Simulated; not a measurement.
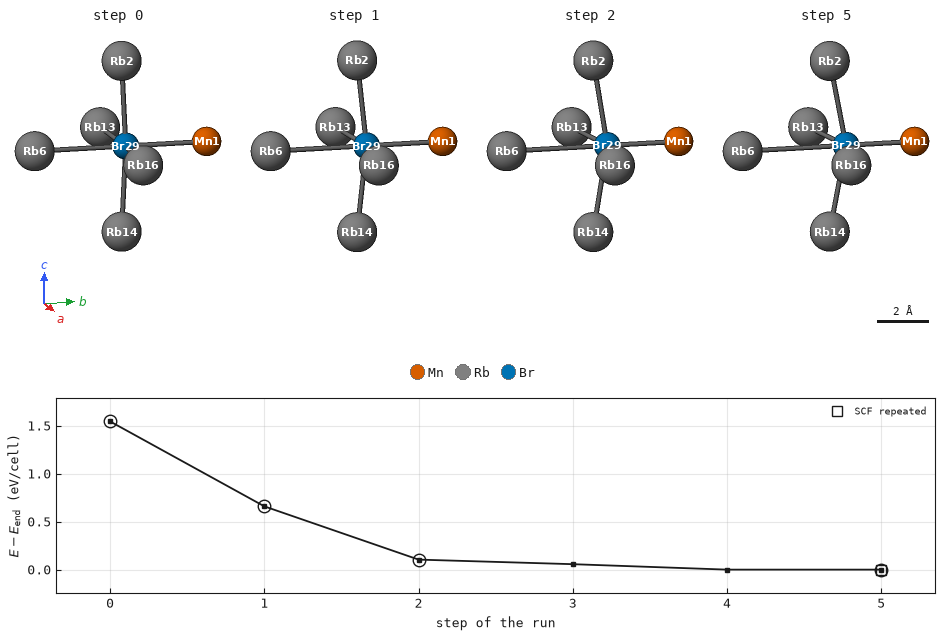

Frames of a relaxation of a defect cell of composition Rb$_{15}$MnBr$_{16}$ (cell charge +1), marked on the history of the run. A ball-and-stick model of the atoms within 4.2 Å of the atom that moves most (axes of the conventional cell (2 times the calculation's cell) (origin shifted)), seen slightly off an axis. Lengths and directions refer to the drawn axes.

Case: Mn on a Rb site (a), charge +1, atoms relaxed at the host's cell.

Level of theory: DFT PBE, scalar-relativistic, plane waves, PAW. Settings: plane-wave cutoff 420 eV; k-point mesh 2 × 2 × 2; occupations gaussian; smearing width 0.01 eV; mesh shifted by (0.5, 0.5, 0.5); collinear spin; atoms relaxed in a fixed cell; force threshold 0.025 eV/Å; at most 45 steps.

> Describe the path.

The largest moves, 0.50 Å, are those of Br17, Br20, Br21, Br24, Br26 and Br29. Br29 goes along +b. Largest moves by element: Br 0.50 Å, Rb 0.01 Å. Mn stays in place. The cell doesn't change. Some distances before and after: Mn1–Br29 3.298 → 2.796 Å, Rb6–Br29 3.715 → 4.217 Å, Rb13–Br29 3.471 → 3.524 Å. Bond angles that change, for instance: Rb2–Br29–Rb14 174.4° → 158.3°. After 4 accepted moves (5 points after the start) the energy has fallen by 1.545 eV per cell of the calculation. Largest force component: 0.81 eV/Å at the start, 0.01 eV/Å at the end. 1 step only repeated the SCF at the same geometry. The run took 2.6 min on 4 threads of Arm Neoverse V2 (shared host), peak memory 3.9 GiB. From step 0 to 1: Br atoms move most (0.20 Å), energy −0.885 eV per cell of the calculation. From step 1 to 2: Br atoms move most (0.20 Å), energy −0.555 eV per cell of the calculation. From step 2 to 5: Br atoms move most (0.11 Å), energy −0.104 eV per cell of the calculation.

| step | E − E(0), meV/atom | largest force component, eV/Å | note |
| --- | --- | --- | --- |
| 0 | 0.00 | 0.8121 |  |
| 1 | -27.66 | 0.6215 |  |
| 2 | -45.01 | 0.2915 |  |
| 3 | -46.50 | 0.2760 |  |
| 4 | -48.28 | 0.0103 |  |
| 5 | -48.28 | 0.0103 | same geometry, SCF repeated |

Limits of the set-up: the cell is charged, on a uniform background, and energies carry no finite-size correction.
